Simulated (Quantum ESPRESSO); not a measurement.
## A series of single points on NbIr

System: NbIr (P4/mmm, 2 atoms in the cell).
Method: Kohn-Sham DFT of a periodic cell, PBE, SSSP 1.3 efficiency PBE, no spin polarisation (Quantum ESPRESSO 7.5).

The 7 runs differ only in the geometry, by an even scaling of the cell at fixed fractional positions. The structure derives from an entry of the Crystallography Open Database.

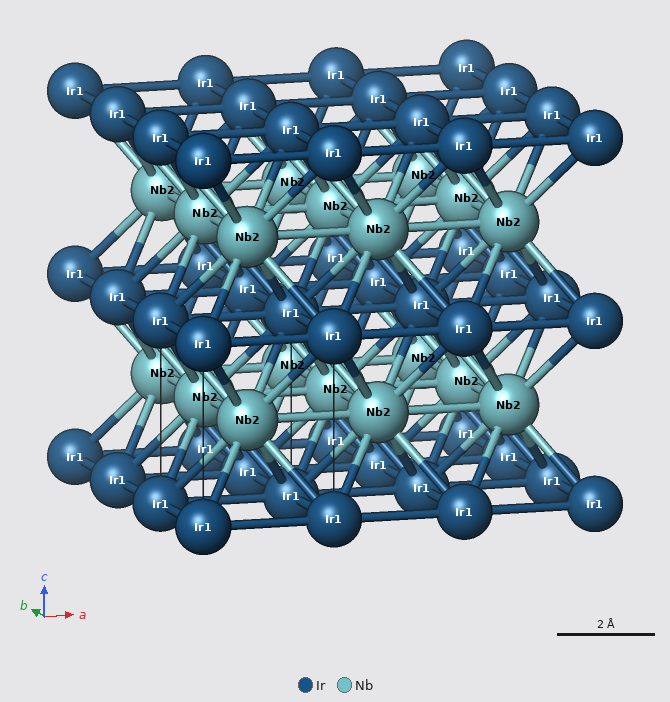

Figure 1. The structure of run 4 (ball-and-stick view of the cell of the calculation, repeated 3 × 3 × 2, seen slightly off an axis; atoms are numbered from 1 in the order of the input).

**Input file of run 4**
```
&CONTROL
  calculation = 'scf'
  prefix = 'pwscf'
  outdir = './tmp'
  pseudo_dir = './pseudo'
  tprnfor = .true.
  tstress = .true.
  disk_io = 'low'
/
&SYSTEM
  ibrav = 0
  nat = 2
  ntyp = 2
  ecutwfc = 55
  ecutrho = 440
  nbnd = 21
  occupations = 'smearing'
  smearing = 'fd'
  degauss = 0.00367493
/
&ELECTRONS
  conv_thr = 4d-10
  electron_maxstep = 120
  mixing_beta = 0.5
/
ATOMIC_SPECIES
Ir   192.2170 Ir_pbe_v1.2.uspp.F.UPF
Nb    92.9064 Nb.pbe-spn-kjpaw_psl.0.3.0.UPF
CELL_PARAMETERS angstrom
   2.8503474350    0.0000000000    0.0000000000
   0.0000000000    2.8503474350    0.0000000000
   0.0000000000    0.0000000000    3.8610000000
ATOMIC_POSITIONS crystal
Ir     0.0000000000    0.0000000000    0.0000000000
Nb     0.5000000000    0.5000000000    0.5000000000
K_POINTS automatic
9 9 7 0 0 0
```

**File pp_density.in of run 4**
```
&INPUTPP
  prefix = 'pwscf'
  outdir = './tmp'
  filplot = 'density.dat'
  plot_num = 0
/
&PLOT
  nfile = 1
  filepp(1) = 'density.dat'
  iflag = 3
  output_format = 6
  fileout = 'density.cube'
/
```

**File pp_potential.in of run 4**
```
&INPUTPP
  prefix = 'pwscf'
  outdir = './tmp'
  filplot = 'potential.dat'
  plot_num = 11
/
&PLOT
  nfile = 1
  filepp(1) = 'potential.dat'
  iflag = 3
  output_format = 6
  fileout = 'potential.cube'
/
```

Command:
```bash
OMP_NUM_THREADS=1 pw.x -in pw.in > pw.out
OMP_NUM_THREADS=1 pp.x -in pp_density.in > pp_density.out
OMP_NUM_THREADS=1 pp.x -in pp_potential.in > pp_potential.out
```

Run 5 has the same physical settings and fractional positions; its lattice vectors (Å) are:
```
   2.869224    0.000000    0.000000
   0.000000    2.869224    0.000000
   0.000000    0.000000    3.886570
```

**Results, with one run withheld**

| run | volume per atom (Å³) | free energy per atom, from the lowest run given (meV) | pressure (GPa) |
| --- | --- | --- | --- |
| 1 | 14.743 | 98.66 | 26.06 |
| 2 | 15.057 | 53.86 | 18.61 |
| 3 | 15.371 | 22.94 | 11.91 |
| 4 | 15.684 | 4.48 | 5.91 |
| 5 | 15.998 | ? | ? |
| 6 | 16.312 | 0.00 | −4.36 |
| 7 | 16.625 | 11.81 | −8.73 |

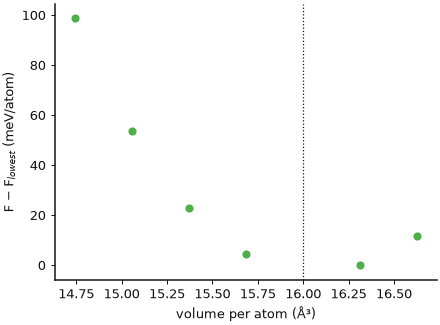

Figure 2. Free energy per atom of the runs given; the dotted line marks run 5.

Estimate the energy of run 5 from the others.

A cubic polynomial in V^(−2/3) (the Birch–Murnaghan form), fitted to the 6 runs given, misses them by at most 0.02 meV per atom. With x = V^(−2/3) − 0.16011 Å⁻², it reads F = 7.8577 + 7180.9 x + 1.1898e+06 x² + 1.4272e+06 x³ (meV per atom). At run 5 it gives −2.80 meV per atom, and the run itself gives −2.82. The slope of the fit gives a pressure −dF/dV of 1.06 GPa there, and the run prints 0.50 GPa. The two needn't agree exactly: the fit is approximate, and the printed stress is taken on a finite basis. The fit has its minimum at 16.063 Å³ per atom, where V d²F/dV² gives 257 GPa. Cell shape and fractional positions are held, so this is the stiffness under even scaling; the relaxed bulk modulus wasn't computed.

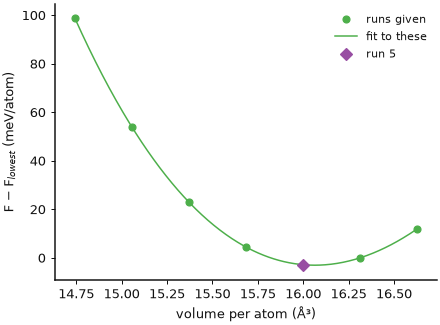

Figure 3. The fit and the withheld run.

**Some lines of the output (run 5)**
```
[...]
     total energy              =    -515.74549784 Ry
     total energy              =    -516.11480426 Ry
     total energy              =    -516.12577157 Ry
     total energy              =    -516.12641416 Ry
     total energy              =    -516.12695595 Ry
     total energy              =    -516.12696315 Ry
     total energy              =    -516.12696466 Ry
     total energy              =    -516.12696477 Ry
     total energy              =    -516.12696478 Ry
     the Fermi energy is    21.0132 ev
!    total energy              =    -516.12696478 Ry
     The total energy is F=E-TS. E is the sum of the following terms:
     Computing stress (Cartesian axis) and pressure
          total   stress  (Ry/bohr**3)                   (kbar)     P=        5.03
```

Notes on the run: negative rho. Spin–orbit coupling is left out, which matters for Ir.

Timing: 7 timed runs behind this (PBE single point; inputs of 2 atoms) took 18 to 23 s of wall time each (median 21 s), on one thread of Intel Xeon 6975P-C (Granite Rapids). The hosts were shared with other jobs, which can slow a run.
